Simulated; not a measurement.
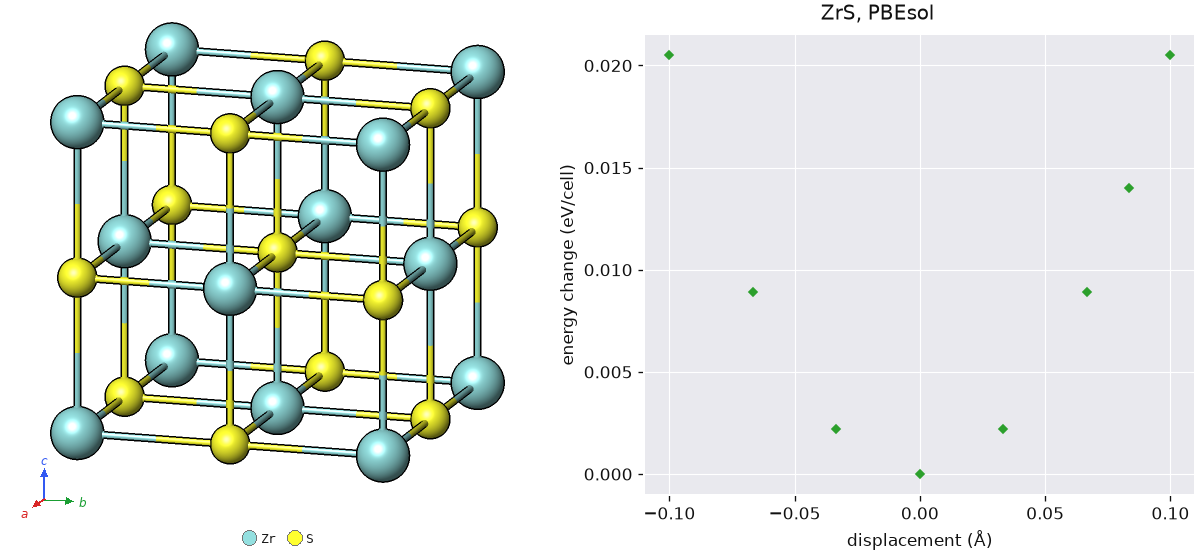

The figure shows the energy change against displacement for ZrS, space group Fm-3m (No. 225). The cell is drawn beside the plot.

The given structure:
```xyz
8
Lattice="5.1662 0.0000 0.0000 0.0000 -5.1662 0.0000 0.0000 0.0000 -5.1662" Properties=species:S:1:pos:R:3 pbc="T T T"
Zr    0.0000   -5.1662   -5.1662
Zr    2.5831   -2.5831   -5.1662
Zr    2.5831   -5.1662   -2.5831
Zr    0.0000   -2.5831   -2.5831
S     2.5831   -5.1662   -5.1662
S     0.0000   -2.5831   -5.1662
S     0.0000   -5.1662   -2.5831
S     2.5831   -2.5831   -2.5831
```

Computed with an electronic-structure code: one atom of a crystal moved along a line, all else fixed, by plane-wave density functional theory with PAW datasets, free energies less that of the undisturbed cell, pressure positive in compression; scalar-relativistic. Level: PBEsol, no spin polarisation.

| setting | value |
| --- | --- |
| wave cutoff | 420 eV |
| k mesh | 12×12×12 |
| occupations | Gaussian |
| smearing width | 0.15 eV |
| k shift | (0, 0, 0) (mesh steps) |
| start | relaxed |
| moved atom | 1 |
| direction | (−0.7071, 0.7071, 0) (Cartesian unit vector) |

The points at displacement −0.0667, 0.0333 and 0.1 follow from computed ones by symmetry.

From this curve and the settings, what does the calculation give for the force along the direction (sum over moved atoms) and pressure at the same points?

The force along the direction (sum over moved atoms) falls from 0.4227 eV/Å at displacement −0.1000 Å to −0.4227 eV/Å at 0.1000 Å, and changes sign near 0.000 Å. The pressure goes from 0.161 GPa at displacement −0.1000 Å to 0.161 GPa at 0.1000 Å, not monotonically, with a low of −0.035 GPa at 0.0000 Å, and changes sign near −0.040 Å and 0.040 Å.

```csv
displacement (Å),force along the direction (sum over moved atoms) (eV/Å),pressure (GPa)
-0.1000,0.4227,0.161
-0.0667,0.2720,0.052
-0.0333,0.1327,-0.013
0.0000,0.0000,-0.035
0.0333,-0.1327,-0.013
0.0667,-0.2720,0.052
0.0833,-0.3454,0.101
0.1000,-0.4227,0.161
```

Timing: 5 of the runs behind this (PBEsol single point; inputs of 8 atoms) took 15 to 70 s of wall time each (median 68 s), on one thread of Intel Xeon 6975P-C (Granite Rapids). Launch command: `dft run input.yaml --threads 1 --pin off --max-ram 2560MiB --backend cpu --events-out ev --progress --plain --runs-dir out`. The hosts were shared, and the program was a development build.
